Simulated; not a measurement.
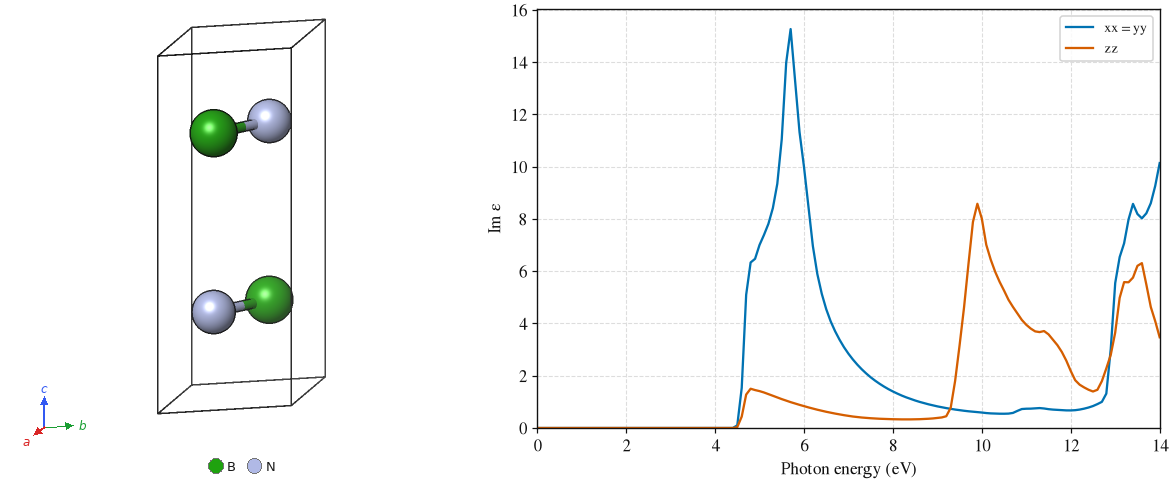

Imaginary part of the dielectric function from interband transitions, 18×18×6 mesh, 0.1 eV broadening. The structure is drawn too.

Calculation on BN, space group P6_3/mmc, 4 atoms in the cell.

Level of theory: DFT PBE+D3(BJ), scalar-relativistic, plane waves, PAW, no spin polarisation, 12×12×4 k mesh.

Question: Where does absorption set in?

Answer: The smallest direct gap is 4.64 eV; Im ε reaches a twentieth of its peak at about 4.6 eV.

Question: Where are the main peaks of Im ε?

Answer: The most prominent peaks of Im ε (xx = yy) lie at 5.7 eV (15). For zz they lie at 4.8 eV (1.5), 9.9 eV (8.6) and 13.6 eV (6.3).

Independent particles: no excitons or local fields.

Time and hardware: the run behind this (3 SCF iterations) took 27 s of wall time on one thread of Intel Xeon Platinum 8488C (Sapphire Rapids). Shared host; development build.
